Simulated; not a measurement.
System: Ag, space group P6_3/mmc (No. 194).

Starting cell:
```
Ag
1.0
     2.88620    0.00000    0.00000
    -1.44310    2.49950    0.00000
     0.00000    0.00000   10.00000
Ag
4
Cartesian
  0.0000 1.6663 2.5000
  1.4431 0.8332 7.5000
  0.0000 0.0000 0.0000
  0.0000 0.0000 5.0000
```

How it was computed, with an electronic-structure code: periodic Kohn-Sham DFT of a crystal at fixed atoms, scaled to the stated factor times the given cell, energy less spherical unpolarised free atoms. Level: LDA.

method all-electron LAPW; relativity scalar; k mesh 14×14×4; occupations Fermi–Dirac; smearing width 0.08 eV; basis error target 0.5 (meV/atom); nucleus Gaussian.

V(given) is 18.04 Å³/atom.

Predict the energy less free atoms against V/V(given). The V/V(given) takes the values 0.94, 0.96, 0.98, 0.99, 1.01, 1.02, 1.04, 1.06.

The energy less free atoms rises from −3.7620 eV/atom at V/V(given) 0.94 to −3.6149 eV/atom at 1.06.

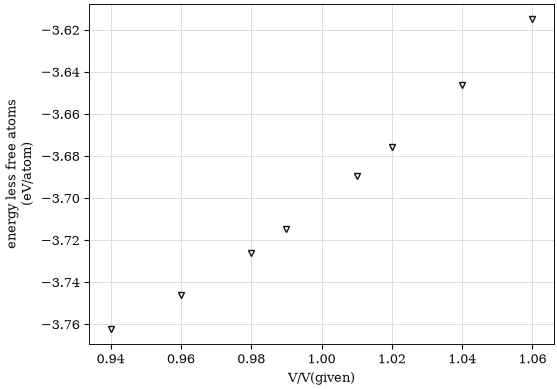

Note: the volumes run don't bracket the minimum of the energy, so any equilibrium value is extrapolated; the atomic fractions, and in a volume scan the shape, are frozen while scaling, which makes layered, chain and framework solids too stiff.

Run times: 8 timed runs behind this (inputs of 4 atoms) took 65 s to 1.7 min of wall time each (median 67 s), on one thread of Arm Neoverse V2. Launch command: `dft run input.yaml --threads 1 --pin off --max-ram 6144MiB --backend cpu --events-out ev --progress --plain --runs-dir out`. The hosts were shared, so the times are rough. The program was a development build.
